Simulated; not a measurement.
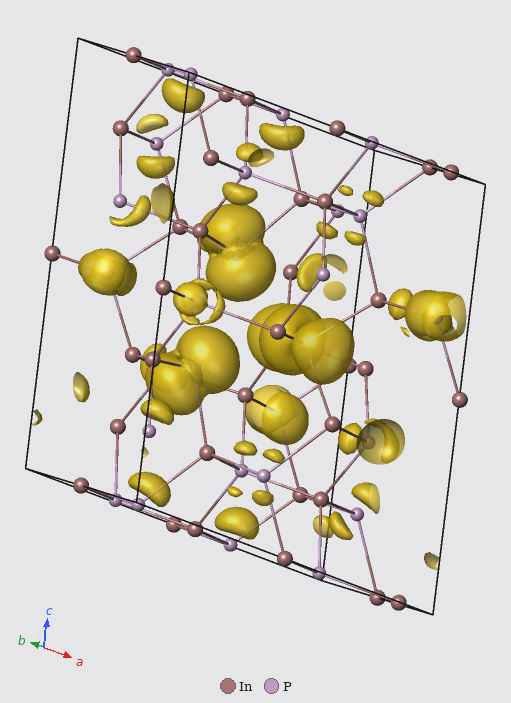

The picture shows: An indium vacancy in InP (48-site supercell, relaxed). Spin density (up less down): yellow surfaces at +0.01, none at −0.01 e/Å³, in the supercell (defect at the centre) seen slightly off an axis.

Host space group P6_3mc; k mesh 1×1×1 (Γ alone, too coarse to place levels well against the band edges), Gaussian smearing of 0.05 eV; spin-polarised. The host cell comes from a database of computed structures, not from a measurement. The defect started at one place with small seeded moments; other sites and spin states weren't tried.

These are results of DFT PBE, scalar-relativistic, plane waves, PAW, not measurements.

In a PAW calculation such maps are meaningful between the atoms, not at the nuclei.

What does the spin density show?

Answer. The supercell carries 2.1 μB, not a whole number, so levels are partly filled under the smearing.
- The unpaired spin is partly localised: about 30 % of it stands above the even share that like atoms far from the site hold, and about 35 % lies on the four atoms within 2.3 Å of the site, out of 47.
- Shares are sums over atomic cells sized by the Bader volumes.
- The cell has no gap at its Fermi level, so the moment rests on partly filled levels; PBE's spreading of carriers and the small cell can cause this, and an isolated defect may keep a whole moment.

Timing: 3 timed runs behind this (inputs of 47 to 48 atoms) took 2.2 to 55 s of wall time each, on 8 threads of Intel Xeon 6975P-C (Granite Rapids). Launch command: `dft run input.yaml --threads 8 --pin off --max-ram 16384MiB --backend cpu --events-out ev --progress --plain --runs-dir out`. The machines were shared with other jobs. The program was a development build.
